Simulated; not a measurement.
System: SrGaSnH, space group P3m1 (No. 156), 4 atoms in the cell.

```xyz
4
Lattice="4.4829 0.0000 0.0000 -2.2415 3.8823 0.0000 0.0000 0.0000 5.1912" Properties=species:S:1:pos:R:3 pbc="T T T"
Sr    0.0000    0.0000    0.0000
Ga    2.2415    1.2941    3.1178
Sn    0.0000    2.5882    2.3469
H     2.2415    1.2941    4.8621
```

DFT, PBE, all-electron LAPW, scalar-relativistic, no spin polarisation, 7×7×5 k mesh.

What will the band structure look like? The path is Γ–M–K–Γ–A–L–H–A–L.

The bands leave a gap. The gap along this path is 0.40 eV and direct: both edges lie at A. Two bands meet at the valence-band top at A: it is doubly degenerate (spin aside). The top valence band spans 1.8 eV and the lowest conduction band 1.8 eV. The direct gaps are 1.59 eV at M, 0.40 eV at A and 3.02 eV at L.

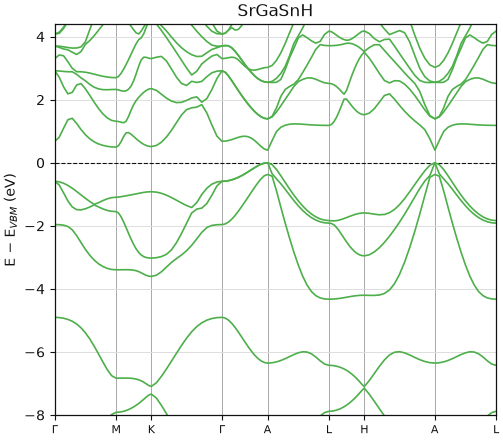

Band structure. Energies are counted from the top of the valence band. The path runs straight from each named point to the next.

Timing: the run behind this (4 atoms in its input) took 2.8 min on one thread of Arm Neoverse V1, with a peak memory of 0.56 GiB. Command: `dft run input.yaml --threads 1 --pin off --max-ram 4096MiB --backend cpu --events-out ev --progress --plain --runs-dir out`. The host was shared, and the program was a development build.
